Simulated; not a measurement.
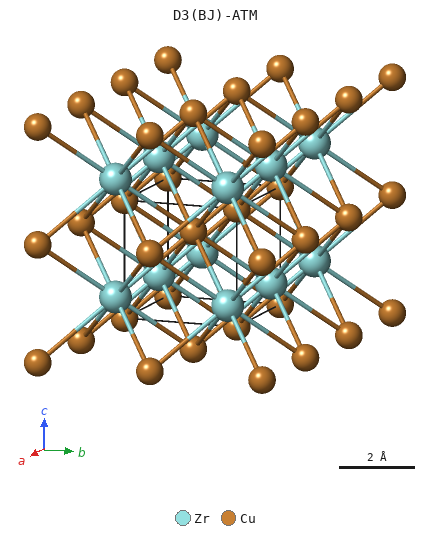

Solid ZrCu (set up in Pm-3m), relaxed (cell and atoms) with several dispersion corrections. The picture shows the result with D3(BJ)-ATM. Style: ball-and-stick. Shown: the cell of the calculation, repeated 3 × 2 × 2 with one cell outlined, slightly off an axis.

Computed with an electronic-structure code: PBE, built-in PAW. Set-up: plane-wave cutoff 420 eV; k-point mesh 8 × 8 × 8; occupations fermi-dirac; smearing width 0.05 eV; no spin polarisation; cell and atoms relaxed; force threshold 0.01 eV/Å.

| dispersion correction | volume (Å³/atom) | a (Å) |
| --- | --- | --- |
| D3(BJ)-ATM | 16.900 | 3.233 |
| none | 17.508 | 3.272 |
| D4 | 17.098 | 3.246 |
| D3(BJ) | ? | ? |

### Estimate the missing row from the others, and compare with the calculation.

With D3(BJ) the volume is the smallest of the series, below D3(BJ)-ATM (16.900). The calculation gives 16.765 Å³/atom (a = 3.225 Å). In order of volume: D3(BJ) < D3(BJ)-ATM < D4 < none; the spread is 4.4 %.

Whether another phase lies lower wasn't checked.

Cost: 4 timed runs behind this (inputs of 2 atoms) needed 3.9 to 4.8 s of wall time each, on 2 threads of Arm Neoverse V2. Among them: PBE+D4 cell relaxation, 3.9 s; PBE+D3(BJ) cell relaxation, 4.5 s; PBE cell relaxation, 4.6 s. This isn't a like-for-like benchmark. The hosts were shared with other jobs. The program was a development build.
